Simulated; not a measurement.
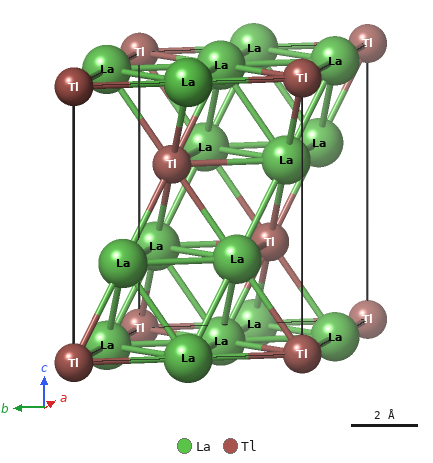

The image is a ball-and-stick drawing of a crystal, viewed from a general direction. The edges of the conventional unit cell are marked.

State composition, symmetry and coordination.

The material is La3Tl. Space group R-3m (No. 166), lattice rhombohedral (trigonal R). It has 12 atoms to the cell (9 La, 3 Tl). The coordination shell of La holds eight La and four Tl in a cuboctahedral arrangement (about 3.5 to 3.6 Å to La, 3.5 to 3.6 Å to Tl). Around each Tl lie twelve La in a cuboctahedral arrangement at about 3.5 to 3.6 Å. The bonds build a three-dimensional framework.

The cell started as a structure as deposited in the Crystallography Open Database. The cell was then strained or its atoms displaced on purpose. It was run through an electronic-structure code as a DFT input.

Cost: the run behind this (4 atoms in its input) needed 2.1 min (wall time) on one thread of Arm Neoverse V2, with a peak memory of 0.77 GiB. The host was shared, and the program was a development build.
